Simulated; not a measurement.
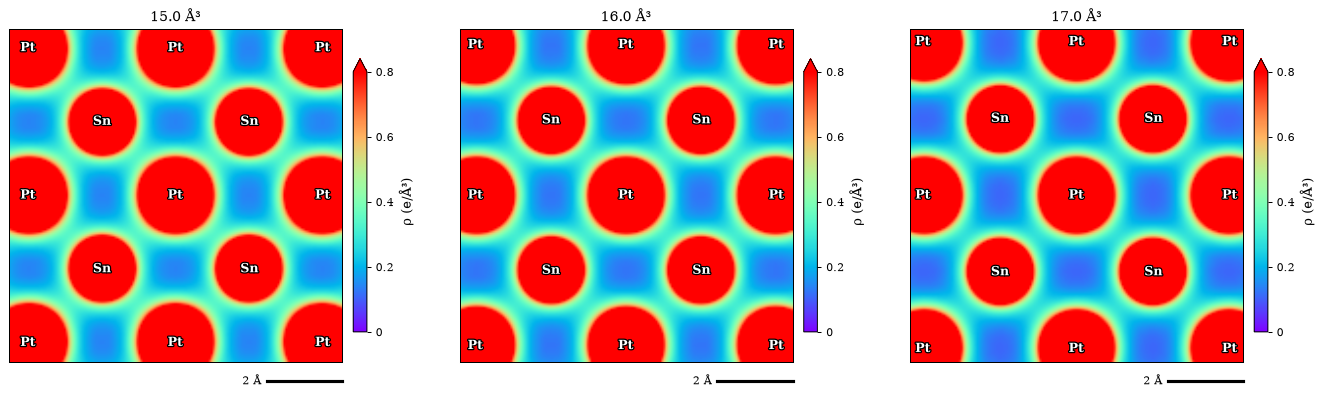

SnPt$_{3}$. The valence charge density (pseudo) of cells scaled evenly to different volumes (given per atom above each panel), on the (001) plane of each (indices in the axes of the cell below), at one length scale and on one colour scale.

These are results of Kohn-Sham DFT of a periodic cell, r2SCAN, built-in PAW, not measurements.

In a PAW calculation such maps are meaningful between the atoms, not at the nuclei.

The largest cell:

```yaml
crystal:
  lattice:
    - [4.07845, 0.00000, 0.00000]
    - [0.00000, 4.07845, 0.00000]
    - [0.00000, 0.00000, 4.07845]
  atoms:
    - { symbol: Pt, position: [0.50000, 0.50000, 0.00000] }
    - { symbol: Pt, position: [0.50000, 0.00000, 0.50000] }
    - { symbol: Pt, position: [0.00000, 0.50000, 0.50000] }
    - { symbol: Sn, position: [0.00000, 0.00000, 0.00000] }
```

| volume (Å³/atom) | Sn–Pt contact in the plane (Å) | ρ at its midpoint (e/Å³) | pressure (GPa) | 
| --- | --- | --- | --- |
| 15.04 | 2.771 | 0.350 | 22.1 | 
| 15.68 | 2.809 | ? | ? | 
| 16.00 | 2.828 | 0.317 | 4.4 | 
| 16.96 | 2.884 | 0.289 | −7.9 | 

Question: Estimate the missing row, and compare with the calculation.

Answer: Over the known rows ln ρ falls by 1.69 per Å of Sn–Pt distance (a least-squares line), which gives 0.328 e/Å³ at 2.809 Å; the calculation gives 0.328 e/Å³. For the pressure, a straight line in volume between the neighbouring rows gives 10.3 GPa; the calculation gives 9.6, lower because pressure rises ever faster on compression.

Cost: 4 timed runs behind this (r2SCAN single point; inputs of 4 atoms) took 5.5 to 5.9 s of wall time each, on 2 threads of Arm Neoverse V1. Launch command: `dft run input.yaml --threads 2 --pin off --max-ram 5632MiB --backend cpu --events-out ev --progress --plain --runs-dir out`. The hosts were shared, and the program was a development build.
